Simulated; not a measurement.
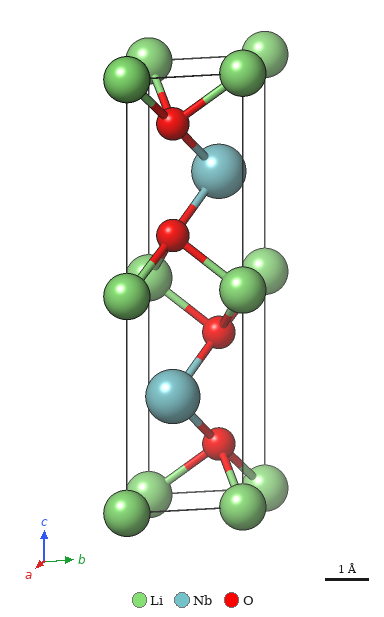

This ball-and-stick model is shown slightly off an axis. Lines trace the edges of the conventional unit cell.

Cell dimensions are a = 2.882 Å, b = 2.882 Å, c = 10.271 Å, α = 90.00°, β = 90.00°, γ = 120.00°.

### Find the formula by counting the atoms in the cell.

LiNbO₂. The cell holds 2 Li, 2 Nb, 4 O, counting shared atoms by their share.

### Name the space group.

P6_3/mmc (No. 194), with Li on 2a, Nb on 2d and O on 4f.

### How far does the bonding extend?

With all bonds counted the structure is a three-dimensional framework. Leaving out the bonds to Li, what remains is NbO2 layers parallel to (001).

The structure was taken from a structure based on an entry of the Crystallography Open Database. It was relaxed at fixed volume with DFT r2SCAN, scalar-relativistic, plane waves, PAW.

At this level of theory the run's own cell isn't at rest (compressed, at 5 GPa), so its distances can differ from those at equilibrium, the more so the softer the solid.

The r2SCAN fixed-volume relaxation behind this (8 atoms in its input) took 38 s (wall time) on 2 threads of Arm Neoverse V2, with a peak memory of 0.65 GiB. The host was shared, so the time is rough. The program was a development build.
